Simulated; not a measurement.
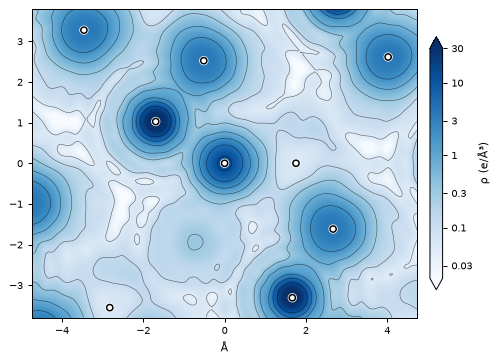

A point defect in AlGa3N4, in a 64-site supercell (relaxed): valence pseudo-density, on a plane through the defect site (centre) and two of its neighbours; periodic copies of the defect may show near the edges. Circles mark nuclei.

Host space group Pm; k mesh 2×2×1, Gaussian smearing of 0.05 eV; spin-polarised. The host cell comes from a database of computed structures, not from a measurement. Periodic copies of the defect are only 8.2 Å apart, so its states may overlap. The defect started at one place with small seeded moments; other sites and spin states weren't tried.

These are results of DFT PBE, scalar-relativistic, plane waves, PAW, not measurements.

**Which defect is it: an aluminium vacancy, interstitial Li or F on a nitrogen site?**

F on a nitrogen site: the site holds an atom whose density differs from that of its host twins. Counted by group (filled d shells left out), the cell holds 2 valence electrons more than the perfect one, and no moment.

Run times: 3 timed runs behind this (inputs of 64 atoms) needed 5.8 s to 2.1 min of wall time each, on 8 threads of Intel Xeon 6975P-C (Granite Rapids). The machines were shared, and the program was a development build.
